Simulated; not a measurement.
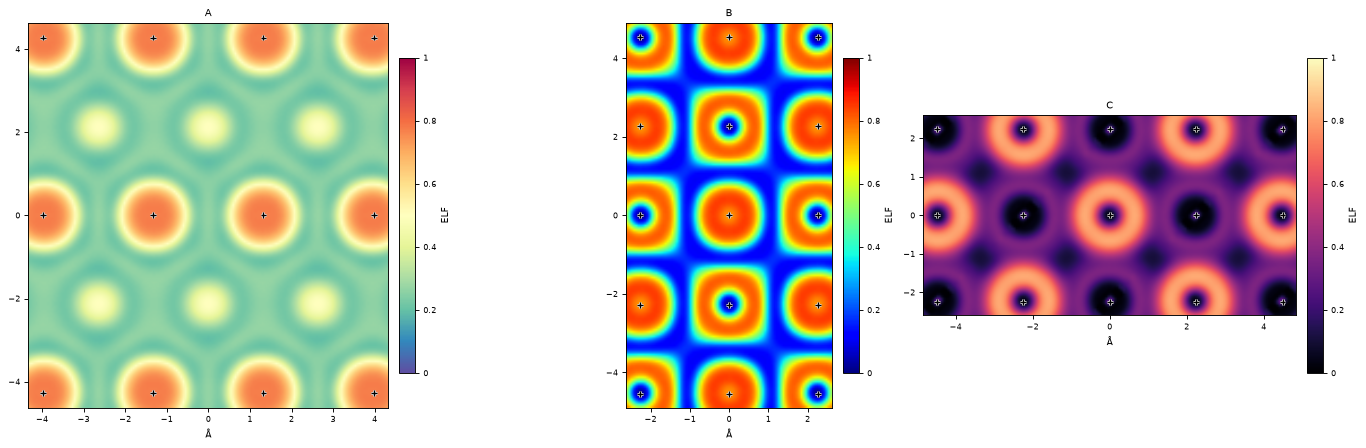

The electron localisation function of 3 systems, each on a plane through atoms (crosses mark nuclei in the plane).

Theory: DFT PBE, scalar-relativistic, plane waves, PAW.

System 1: Rh, the (010) plane of the conventional cell. Space group P6₃/mmc; a cell that goes back to a database of computed crystals (as listed there, or changed since), not necessarily the ambient phase; computed pressure about 25 GPa in this cell; computed without spin polarisation.

```
Rh
1.0
     2.65158    0.00000    0.00000
    -1.32579    2.29634    0.00000
     0.00000    0.00000    4.27528
Rh
2
Direct
  0.66667 0.33333 0.75000
  0.33333 0.66667 0.25000
```

System 2: GeN, the (010) plane of the conventional cell. Space group Fm-3m; a cell that goes back to a database of computed crystals (as listed there, or changed since), not necessarily the ambient phase; computed without spin polarisation.

```yaml
crystal:
  lattice:
    - [4.48885, 0.00000, 0.00000]
    - [0.00000, 4.48885, 0.00000]
    - [0.00000, 0.00000, 4.48885]
  atoms:
    - { symbol: Ge, position: [0.00000, 0.00000, 0.00000] }
    - { symbol: Ge, position: [0.50000, 0.50000, 0.00000] }
    - { symbol: Ge, position: [0.50000, 0.00000, 0.50000] }
    - { symbol: Ge, position: [0.00000, 0.50000, 0.50000] }
    - { symbol: N, position: [0.50000, 0.00000, 0.00000] }
    - { symbol: N, position: [0.00000, 0.50000, 0.00000] }
    - { symbol: N, position: [0.00000, 0.00000, 0.50000] }
    - { symbol: N, position: [0.50000, 0.50000, 0.50000] }
```

System 3: HfN, the (001) plane of the conventional cell. Space group Fm-3m; a cell that goes back to a database of computed crystals (as listed there, or changed since), not necessarily the ambient phase; computed without spin polarisation.

```
Hf N
1.0
     4.54779    0.00000    0.00000
     0.00000    4.54779    0.00000
     0.00000    0.00000    4.54779
Hf N
4 4
Direct
  0.00000 0.00000 0.00000
  0.50000 0.50000 0.00000
  0.50000 0.00000 0.50000
  0.00000 0.50000 0.50000
  0.50000 0.00000 0.00000
  0.00000 0.50000 0.00000
  0.00000 0.00000 0.50000
  0.50000 0.50000 0.50000
```

> Which map belongs to which system?

Panel A is system 1, Rh: the plane holds Rh. Rh–Rh (2.65 Å): the ELF is about 0.25 at the midpoint: no localised pair shows between them. Panel B is system 3, HfN: the plane holds Hf and N. Hf–N (2.27 Å): the ELF peaks at about 0.80 in the valence shell of N, 0.7 Å from its nucleus, and is about 0.15 at the midpoint; no localised pair shows between them. Panel C is system 2, GeN: the plane holds Ge and N. Ge–N (2.24 Å): the ELF peaks at about 0.80 in the valence shell of N, 0.6 Å from its nucleus, and is about 0.45 at the midpoint.

Run times: 3 timed runs behind this (inputs of 2 atoms) took 8.5 to 34 s of wall time each, on one thread of Arm Neoverse V1 or Intel Xeon Platinum 8488C (Sapphire Rapids). Launch command: `dft run input.yaml --threads 1 --pin off --max-ram 2560MiB --backend cpu --events-out ev --progress --plain --runs-dir out`. The hosts were shared, so the times are rough. The program was a development build.
